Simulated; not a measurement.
SiO₂: single-point calculation

- system: SiO₂ (9 atoms in the cell)
- method: DFT PBE+D3(BJ), scalar-relativistic, plane waves, PAW, PAW set soft_1, no spin polarisation

The structure derives from an entry of the Crystallography Open Database. Figures and captions count atoms from 1; the log counts them from 0 in places.

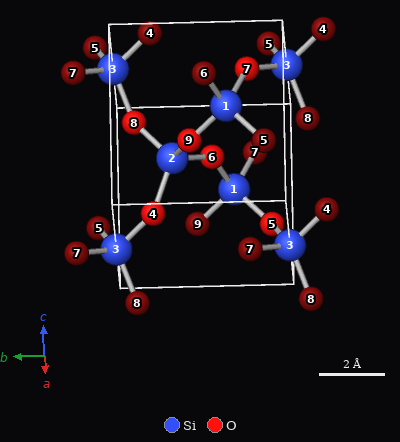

*The structure as given in the input (ball-and-stick view of the cell of the calculation, set on other vectors, seen at an oblique angle; neighbours outside the cell are drawn fainter; atoms are numbered from 1 in the order of the input).*

## Input file
```yaml
crystal:
  lattice:
    - [5.6551039099, -0.4917481661, 0.0]
    - [-3.2534183591, 5.1433377301, 0.0]
    - [0.0, 0.0, 5.422622495]
  atoms:
    - { symbol: Si, position: [0.4662493943, 0.0, 0.6666666667] }
    - { symbol: Si, position: [0.0, 0.4662493943, 0.3333333333] }
    - { symbol: Si, position: [0.5337506057, 0.5337506057, 0.0] }
    - { symbol: O, position: [0.2737061067, 0.4101938265, 0.220018525] }
    - { symbol: O, position: [0.5898061735, 0.8635122802, 0.8866851916] }
    - { symbol: O, position: [0.1364877198, 0.7262938933, 0.5533518583] }
    - { symbol: O, position: [0.4101938265, 0.2737061067, 0.779981475] }
    - { symbol: O, position: [0.8635122802, 0.5898061735, 0.1133148084] }
    - { symbol: O, position: [0.7262938933, 0.1364877198, 0.4466481417] }
basis:
  ecutwfc: 520.0
kpoints:
  mp_grid: { grid: [6, 6, 4] }
hamiltonian:
  xc: pbe
  pseudopotentials: { kind: paw, paw: { folder: soft_1 } }
  dispersion: d3bj
scf:
  occupations: { method: gaussian, width: 0.05 }
output:
  forces: true
  stress: true
  eigenvalues: true
  write_density: true
  write_potential: true
  elf: true
  volumetric_format: npy
```

Run on 2 threads of Arm Neoverse N1, 98 GiB of memory available, shared host.

Run as:
```bash
dft run input.yaml --threads 2 --pin off --max-ram 4096MiB --backend cpu --events-out ev --progress --plain --runs-dir out
```

## Log
```
Engine: dft, aarch64-unknown-linux-gnu
Pseudopotentials: kind: paw
Pseudopotential: Si, paw, valence charge 4, recommended cutoff 420 eV (normal), [file]
Pseudopotential: O, paw, valence charge 6, recommended cutoff 420 eV (normal), [file]
Functional definition: PBE
  parameter kappa = 0.804
  parameter beta = 0.06672455060314922
  exchange = pbe_x(kappa = kappa, mu = beta*pi^2/3)
  correlation = pbe_c(beta = beta)
Crystal: 9 atoms, lattice volume = 149.048 Å³
Basis set: ecut = 520 eV, 4025 PW (Γ), exchange–correlation on 90×96×90 points (8 copies of the dense FFT grid, shifted against one another)
Bands: 33, of which v1, the nominal top of the filled ones, is band 24 counted from 1 (23 counted from 0)
Symmetry: 1 space group operations
Space group: P1 (ITA 1), of the structure as read, at distance tolerance 5.3e-5 Å
k-points: 76 of 144 (time reversal used)
Non-local potential: Si, projectors of the file, l = 0: 2, l = 1: 2, l = 2: 1
Non-local potential: O, projectors of the file, l = 0: 2, l = 1: 2, l = 2: 1
PAW form: soft (Blöchl's): semilocal exchange-correlation on the pseudo side does not see the compensation charge
PAW one-centre angular grid: Si, 110 points (default); XC on 64 Gauss nodes
PAW one-centre angular grid: O, 110 points (default); XC on 64 Gauss nodes
Initial density: superposition of atomic densities (chi_scale 0.1, normalization cell, long waves kept (reshape's long-wave potential 0.04 eV rms))
Initial wavefunctions: pseudopotential atomic-orbital guess
Functional: x = pbe(κ = 0.804, μ = 0.2195149727645171), c = pbe(β = 0.06672455060314922)
SCF iter   1: F=—  HF=-5321.585466 eV  |F-HF|=—  |Δ(HF+E_count)|=         —  Δρ=9.85e-2  dr2=1.51e1  ethr=3.10e-3  ⟨swp⟩=6.2  Hψ=12461  notcnv=0
preconditioner: auto → Resta (q_TF=auto, 2.259 Å⁻¹)  ε∞=3.0  [insulator: Δε(μ)=3.847 eV  Ē_g=14.745 eV  σ=0.050 eV  W_gap=1.00  n_scr=24 (ndim 8)  ℏωp=21.1 eV  f_vac=0.082  D(μ)=0.00/eV (n_scr^D=0)  ε∞_Penn≈3.0]
SCF iter   2: F=—  HF=-5317.985385 eV  |F-HF|=—  |Δ(HF+E_count)|=    3.60e0  Δρ=4.46e-2  dr2=1.12e0  ethr=3.10e-3  ⟨swp⟩=4.0  Hψ=6992  notcnv=0  defer=242
SCF iter   3: F=—  HF=-5317.850634 eV  |F-HF|=—  |Δ(HF+E_count)|=   1.35e-1  Δρ=1.97e-2  dr2=3.43e-1  ethr=2.34e-3  ⟨swp⟩=3.1  Hψ=5110  notcnv=0  defer=232
SCF iter   4: F=—  HF=-5317.875872 eV  |F-HF|=—  |Δ(HF+E_count)|=   2.52e-2  Δρ=1.18e-2  dr2=1.40e-1  ethr=7.15e-4  ⟨swp⟩=2.9  Hψ=4148  notcnv=0  defer=232
SCF iter   5: F=—  HF=-5317.859958 eV  |F-HF|=—  |Δ(HF+E_count)|=   1.59e-2  Δρ=2.25e-3  dr2=6.56e-3  ethr=2.91e-4  ⟨swp⟩=3.2  Hψ=4874  notcnv=0  defer=223
SCF iter   6: F=—  HF=-5317.863418 eV  |F-HF|=—  |Δ(HF+E_count)|=   3.46e-3  Δρ=6.77e-4  dr2=5.87e-4  ethr=1.37e-5  ⟨swp⟩=2.0  Hψ=4249  notcnv=0  defer=223
SCF iter   7: F=—  HF=-5317.863607 eV  |F-HF|=—  |Δ(HF+E_count)|=   1.88e-4  Δρ=2.17e-4  dr2=6.50e-5  ethr=1.22e-6  ⟨swp⟩=2.0  Hψ=3809  notcnv=0  defer=223
SCF iter   8: F=—  HF=-5317.863615 eV  |F-HF|=—  |Δ(HF+E_count)|=   8.41e-6  Δρ=4.97e-5  dr2=4.26e-6  ethr=1.35e-7  ⟨swp⟩=2.0  Hψ=3478  notcnv=0  defer=223
SCF iter   9: F=—  HF=-5317.863625 eV  |F-HF|=—  |Δ(HF+E_count)|=   1.03e-5  Δρ=3.91e-5  dr2=1.95e-6  ethr=8.88e-9  ⟨swp⟩=2.0  Hψ=3714  notcnv=0  defer=223
SCF iter  10: F=—  HF=-5317.863625 eV  |F-HF|=—  |Δ(HF+E_count)|=   7.81e-8  Δρ=9.40e-6  dr2=1.27e-7  ethr=4.07e-9  ⟨swp⟩=2.0  Hψ=3714  notcnv=0  defer=223
SCF iter  11: F=-5317.863626 eV  HF=-5317.863625 eV  |F-HF|=1.74e-8  |Δ(HF+E_count)|=   1.46e-7  Δρ=2.83e-6  dr2=1.29e-8  ethr=2.08e-10  ⟨swp⟩=19.3  Hψ=21183  notcnv=0
SCF 1 converged in 11 iterations: F = -5317.863626 eV  dr2 = 1.29e-8
  greatest PAW one-centre occupation: 0.860 electrons in one spin orbital (limit 2), on the O atom at site 8 (counted from 0), in its partial waves of l = 0
```

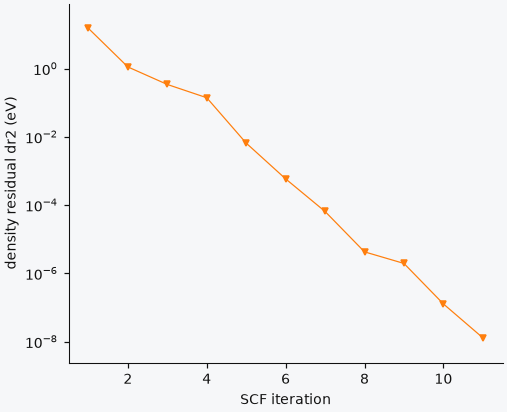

*Convergence of the self-consistent field: density residual dr2 against the SCF iteration.*

The residual falls at every step.

```
SCF converged after 11 iterations
Free energy (F): -5317.863626 eV
Harris-Foulkes:  -5317.863625 eV  (|F-HF|=1.74e-8)
Internal energy: -5317.863626 eV  (E = F + TS)
E sigma→0 (E₀):  -5317.863626 eV
Fermi energy:    1.954823 eV
--- Per-component energies (eV) ---
  E_band       = -277.914040
  E_kinetic    = 1118.728460
  E_local      = -3103.001840  (includes V_loc(G=0)·N_el)
  E_nonlocal   = 368.569994
  E_hartree    = 1139.870504
  E_xc         = -589.734599
  E_vxc        = -679.626088  (∫ρ·V_xc dr)
  E_paw        = -2508.564396  (= ΣΔE_a)
  E_vpaw       = -262.323792  (= ΣTr[D̂ρ^β])
  E_aug_tail   = 0.001278  (compensation charges beyond the density's cutoff)
  E_ewald      = -1742.786645
  E_disp       = -0.946381  (pairwise vdW)
  E_smearing   = -0.000000  (= −TS)
  E_closure    = -0.000000  (closes the sum)
  Σ components = -5317.863626   (vs F -5317.863626, Δ=0.00e0)
--- Forces (eV/Å), atoms counted from 1 ---
  atom   1  Si     0.36857362    -0.43999321     1.79764255
  atom   2  Si    -0.29676617     0.48142398    -0.83740717
  atom   3  Si     0.63726494    -0.14267704    -0.84496015
  atom   4  O     -2.59927197     1.49412660     0.26966887
  atom   5  O     -0.48254775    -1.30891622    -0.71536286
  atom   6  O      1.27021198    -0.49123179    -0.91513099
  atom   7  O      1.76170888    -0.83866816     0.25622675
  atom   8  O     -0.37487602    -1.24169315     1.02053051
  atom   9  O     -0.28430799     2.48763539    -0.03121228
  max |Σ_I F_I| component: 1.05e-5 eV/Å
--- Stress (GPa, compression-positive) ---
      -31.680625      12.582403      -1.415994
       12.582402     -31.788253      -0.207628
       -1.415995      -0.207629     -17.632415
  P = ⅓ Tr σ = -27.0338 GPa (-270.338 kbar)
--- Band table (eV; the first three rows and the last of 76) ---
  k-point 0: bands = ["-18.0148", "-16.9608", "-16.8448", "-16.0738", "-15.7509", "-15.4042", "-7.6715", "-6.5699", "-4.8729", "-4.0558", "-3.9894", "-3.5362", "-2.1538", "-1.9878", "-1.7199", "-1.4221", "-0.9262", "-0.7544", "-0.6754", "-0.3505", "-0.1335", "0.1494", "0.5257", "0.5897", "3.1945", "6.4020", "7.3271", "8.0377", "8.2773", "8.7631", "9.2306", "9.4387", "9.7105"]
  k-point 1: bands = ["-17.9823", "-16.9626", "-16.9072", "-16.0973", "-15.6907", "-15.4041", "-7.9592", "-6.0363", "-4.9065", "-4.2776", "-4.0816", "-3.4285", "-2.2889", "-1.9083", "-1.6304", "-1.3520", "-1.0131", "-0.8332", "-0.6777", "-0.3902", "-0.2373", "0.1180", "0.5760", "0.6336", "3.7073", "5.9055", "7.5240", "8.1015", "8.4482", "8.7415", "9.0264", "9.4957", "9.8973"]
  k-point 2: bands = ["-17.9464", "-16.9910", "-16.9444", "-16.1135", "-15.6385", "-15.4051", "-8.1498", "-5.4139", "-4.9382", "-4.6813", "-4.1652", "-3.3373", "-2.3700", "-1.8373", "-1.5174", "-1.3656", "-1.0786", "-0.9617", "-0.7439", "-0.4748", "-0.1774", "0.2578", "0.5145", "0.6356", "4.5086", "5.1464", "7.9168", "7.9302", "8.5792", "8.7527", "8.9574", "9.4922", "9.7645"]
  k-point 75: bands = ["-17.9327", "-16.9566", "-16.8433", "-16.2773", "-15.6198", "-15.4776", "-7.6343", "-5.9975", "-4.9160", "-4.6902", "-3.8231", "-3.6577", "-2.2505", "-2.1319", "-1.5904", "-1.3391", "-1.2093", "-0.8160", "-0.5549", "-0.3374", "0.0105", "0.1218", "0.3017", "0.5863", "5.0554", "5.8361", "6.8101", "7.8730", "8.2862", "8.6362", "9.2037", "9.5712", "9.8205"]
```

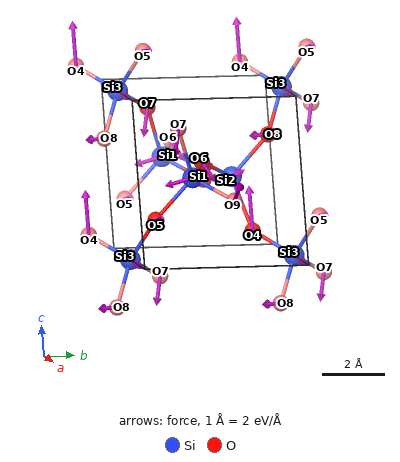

*Forces on the atoms as pink arrows (ball-and-stick view of the cell of the calculation, set on other vectors, seen slightly off an axis; neighbours outside the cell are drawn fainter; atoms are numbered from 1 in the order of the input).*

The largest act on O4 (3.01 eV/Å); O9 (2.50 eV/Å); O7 (1.97 eV/Å); Si1 (1.89 eV/Å), among others. The geometry is not a stationary point of this energy.

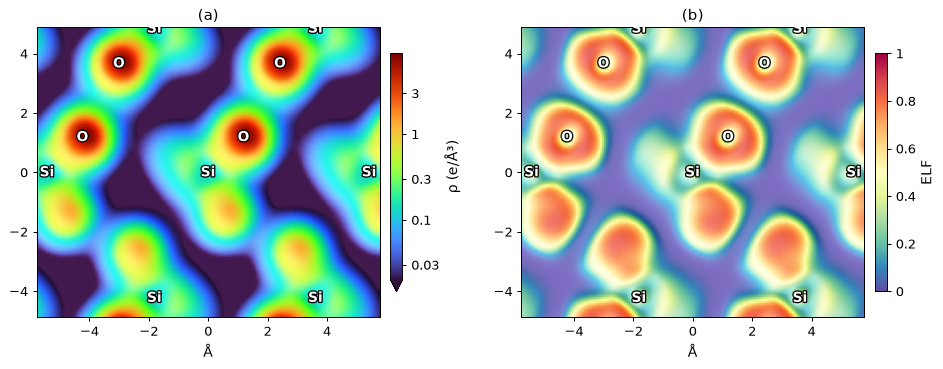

*(a) valence charge density (pseudo); (b) electron localisation function on the (101) plane of the conventional cell.*

The section cuts through Si and O sites. Away from the nuclei the density in this plane falls to 0.005 e/Å³ at its lowest. Core electrons are frozen (PAW), so the fields are smoothed inside the atomic spheres.

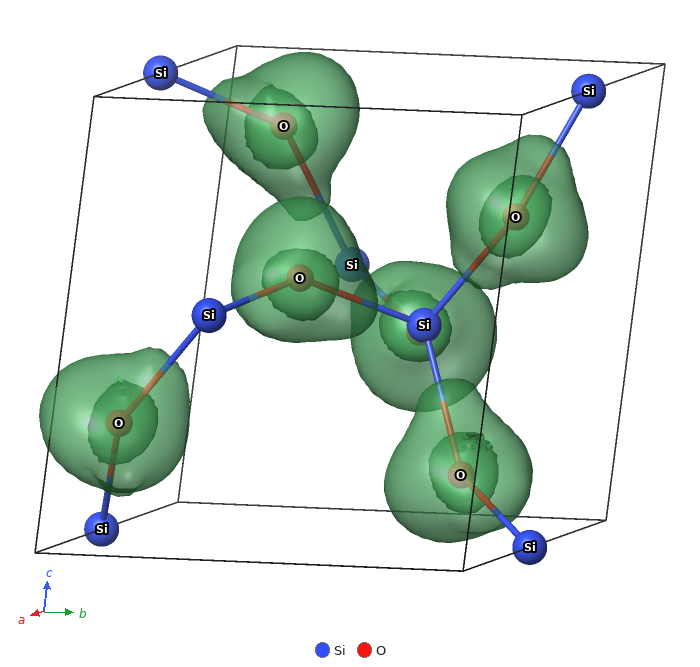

*Isosurface of the electron localisation function at 0.75 (green), seen slightly off an axis. Core shells and regions of very low density are left out. Sticks mark near contacts. The outline is the cell set on symmetry axes.*

Values along the shortest contacts: Si–O (1.68 Å): the ELF peaks at about 0.85 between the atoms, which marks a shared but strongly polarised pair. Si–O (1.74 Å): the ELF peaks at about 0.85 between the atoms (a shared but strongly polarised pair).

## Summary

- outcome: converged
- space group (tolerance 0.01 Å): P1 (1)
- electrons treated: 48
- free energy: −5317.8636 eV
- Fermi energy: 1.955 eV
- gap on the k-point mesh: 2.48 eV
- pressure: −27.03 GPa
- largest force (length of the vector): 3.010 eV/Å
- wall time: 68 s (CPU time 2.1 min)
- peak memory: 0.64 GiB

The cell is under a tension of 27 GPa at this level, so it is not at its equilibrium volume.
